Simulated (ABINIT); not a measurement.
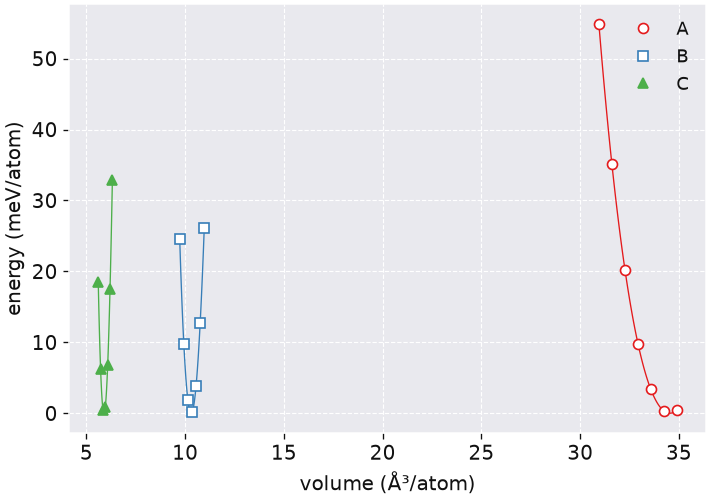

Plotted: energy against volume, with one curve for each compound, for BN, CdTe and SiC (all in space group F-43m (No. 216)). The labels are replaced by letters.

Calculation (ABINIT 10.8.3): plane-wave DFT, no spin polarisation; energies at scaled volumes of the given cell, shape and fractions fixed, counted from the fit's minimum, third-order Birch-Murnaghan fit. Level: PBE with D2.

```tsv
setting	value
occupations	Fermi–Dirac
smearing width	0.05 eV
potentials	JTH PAW PBE v2.0
```

Which letter stands for which compound?

A: CdTe; B: SiC; C: BN.

Note: pressures at fixed basis lie under the slope of the energies; the cutoff is too low for a sound stress, which is left out (CdTe).

Time and hardware: 3 timed runs behind this (PBE+D2 equation of state) needed 44 s to 1.9 min of wall time each, on one thread of Arm Neoverse V1 or Intel Xeon Platinum 8259CL (Skylake/Cascade Lake). Shared hosts.
